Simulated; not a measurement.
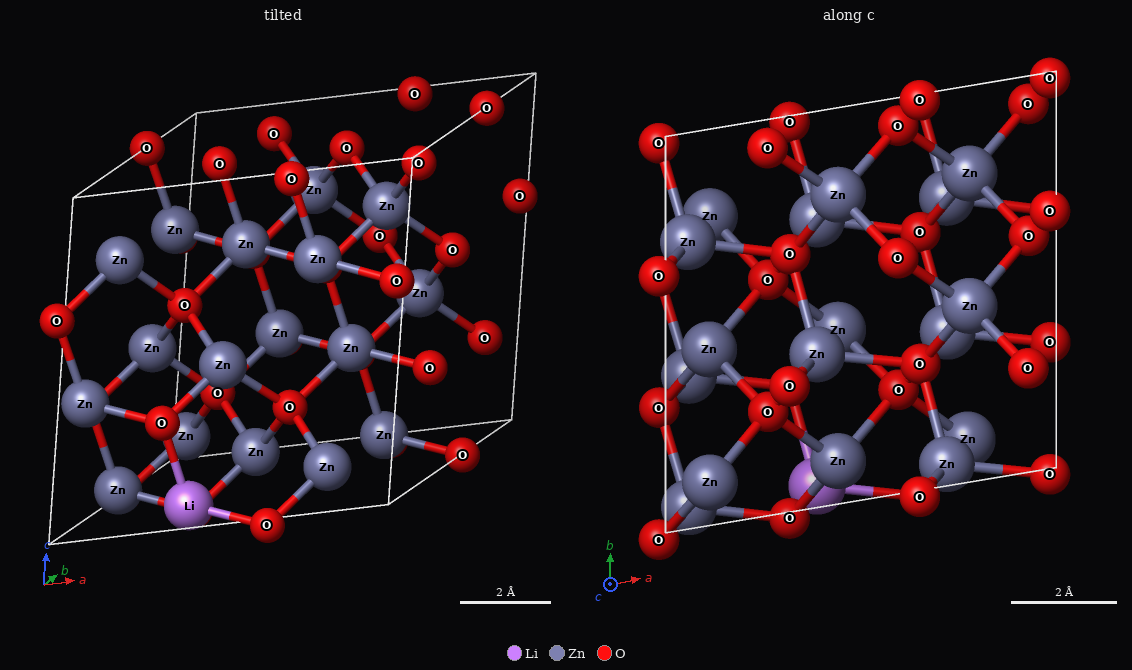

Drawn in the ball-and-stick manner and seen slightly off an axis and along the c axis. The simulation cell is drawn as a box.

What is this?

The material is LiZn17O18. It takes space group R3m (No. 160) on a rhombohedral (trigonal R) lattice. With Z = 1, the cell contains 1 Li, 17 Zn, 18 O. Li is linked to four O in a tetrahedral arrangement at about 2.0 Å. Each Zn atom is coordinated by four O in a tetrahedral arrangement at about 2.0 Å. Counting atoms within bonding range gives coordination numbers of O 4. The bonds build a three-dimensional framework.

Origin of the cell: a structure listed in the Materials Project, repeated into a supercell with a point defect put in. The atoms were relaxed in a fixed cell with DFT PBE, scalar-relativistic, plane waves, PAW.

Time and hardware: the PBE relaxation behind this (36 atoms in its input) needed 21 s of wall time on 8 threads of Arm Neoverse V1, with a peak memory of 1.2 GiB. The host was shared, so the time is rough. The program was a development build.
